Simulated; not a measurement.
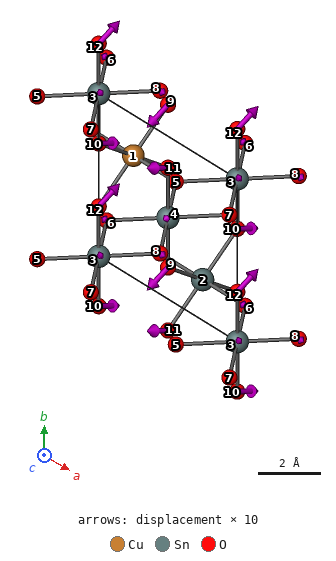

This is a relaxation of crystalline CuSn₃O₈ (set up in Immm). The starting structure is drawn; purple arrows show the displacements (the part carried along by the change of the cell is left out), 10 times their true length.

The picture is a ball-and-stick view of the cell of the calculation, seen along the c axis.

Case: 1 of 4 Sn sites taken by Cu, cell and atoms relaxed.

Level of theory: DFT r2SCAN, scalar-relativistic, plane waves, PAW. Settings: plane-wave cutoff 500 eV; k-point mesh 8 × 8 × 8; occupations gaussian; smearing width 0.1 eV; no spin polarisation; cell and atoms relaxed; force threshold 0.015 eV/Å; at most 60 steps.

Q: Which element moves most?

A: Oxygen: up to 0.11 Å, against 0.02 Å for tin.

Q: What happened in the run?

A: After 5 accepted moves (6 points after the start) the energy has fallen by 31.3 meV per atom. Largest force component: 1.1 eV/Å at the start, 0.0068 eV/Å at the end. The pressure goes from 5.99 to −0.01 GPa. The SCF was repeated once at an unchanged geometry on a basis and grid sized afresh for the cell, which shifted the energy by 0.1 meV per atom at most. The largest moves relative to the cell, 0.11 Å, are those of O9, O10, O11 and O12. O11 goes along [−2 −1 1]. By element the largest moves are O 0.11 Å, Sn 0.02 Å. Cu stays in place. The volume changes by +1.9 %, with a = b = c 5.614 → 5.652 Å (+0.7 %), β 108.2° → 107.3°, γ 112.1° → 112.9°. Among the contacts that change: Cu1–O10 2.020 → 1.916 Å, Sn3–O10 2.018 → 2.077 Å, Sn2–O10 2.020 → 2.068 Å, Cu1–O5 2.018 → 2.051 Å. Bond angles that change, for instance: O9–Sn2–O11 78.2° → 73.4°, O9–Sn2–O10 101.8° → 106.6°, Sn2–O9–Sn4 129.1° → 124.6°. The space group stays Immm (No. 71). Cost: 3.3 min on 2 threads of Intel(R) Xeon(R) 6975P-C (Granite Rapids), with other jobs on the host, peak memory 1.4 GiB.

Limits of the set-up: an odd number of electrons was run without spin polarisation, which fails if the electron would localise.
